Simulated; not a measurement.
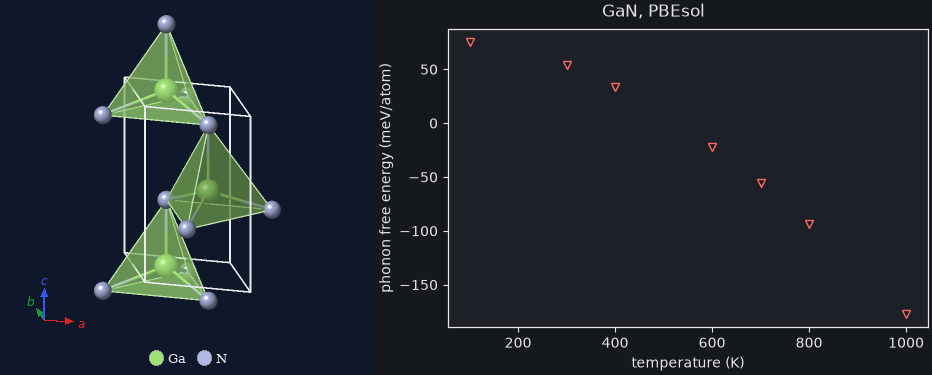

The figure shows the phonon free energy against temperature for GaN, space group P6_3mc (No. 186). The conventional cell is drawn beside the plot.

Starting cell:
```
Ga N
1.0
     3.18263    0.00000    0.00000
    -1.59131    2.75624    0.00000
     0.00000    0.00000    5.18538
Ga N
2 2
Cartesian
  0.0000 1.8375 -0.0042
  1.5913 0.9187 2.5885
  0.0000 1.8375 1.9487
  1.5913 0.9187 4.5414
```

Computed with an electronic-structure code: plane-wave density functional theory, PAW datasets, Gaussian smearing 0.05 eV: harmonic lattice thermodynamics at fixed volume from displacements in the supercell given. Level: PBEsol, no spin polarisation.

PAW set soft_2; wave cutoff 420 eV; symmetry use detected; k mesh of unit cell 8×8×6; supercell (2, 2, 2).

The points at temperature 200 K, 500 K and 900 K are left out of the plot. What values does the calculation give there?

| temperature (K) | phonon free energy (meV/atom) |
| --- | --- |
| 200 | 68 |
| 500 | 8 |
| 900 | −134 |

Run time: the PBEsol phonon run behind this took 4.8 min on 4 threads of Intel Xeon at 2.5 GHz (Skylake/Cascade Lake), with a peak memory of 2.1 GiB. The host was shared with other jobs. The program was a development build.
